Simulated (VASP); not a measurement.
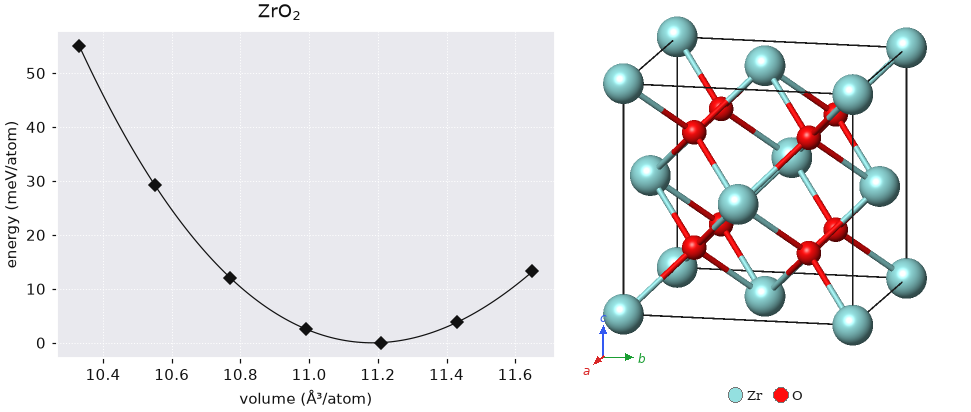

The figure shows the energy against volume for ZrO₂, space group Fm-3m (No. 225). The conventional cell is drawn beside the plot.

Structure:
```xyz
3
Lattice="0.0000 2.5451 2.5451 2.5451 0.0000 2.5451 2.5451 2.5451 0.0000" Properties=species:S:1:pos:R:3 pbc="T T T"
Zr    0.0000    0.0000    0.0000
O     3.8176    3.8176    3.8176
O     1.2725    1.2725    1.2725
```

Calculation (VASP 6.6.1): plane-wave DFT, no spin polarisation; energies at scaled volumes of the given cell, shape and fractions fixed, counted from the fit's minimum, third-order Birch-Murnaghan fit. Level: PBE.

- k mesh: 9×9×9
- occupations: Fermi–Dirac
- smearing width: 0.05 eV
- potentials: VASP PAW PBE potentials, recommended
- wave cutoff: 520 eV

From this curve and the settings, what does the calculation give for the pressure at the same points?

The pressure falls from 21.81 GPa at volume 10.33 Å³/atom to −9.04 GPa at 11.65 Å³/atom, and changes sign near 11.17 Å³/atom.

```json
{"volume (Å³/atom)": "10.33", "pressure (GPa)": "21.81"}
{"volume (Å³/atom)": "10.55", "pressure (GPa)": "15.25"}
{"volume (Å³/atom)": "10.77", "pressure (GPa)": "9.35"}
{"volume (Å³/atom)": "10.99", "pressure (GPa)": "4.01"}
{"volume (Å³/atom)": "11.21", "pressure (GPa)": "-0.79"}
{"volume (Å³/atom)": "11.43", "pressure (GPa)": "-5.13"}
{"volume (Å³/atom)": "11.65", "pressure (GPa)": "-9.04"}
```

Wall-clock times with 3 atoms in the input: PBE equation of state (7 runs), 35 s to 4.8 min each; PBE single point, 44 s. They ran on one MPI rank of Intel Xeon Platinum 8375C (Ice Lake). Launch command: `mpirun -np 1 vasp_std > vasp.out`. This isn't a like-for-like benchmark. The hosts were shared, so the times are rough.
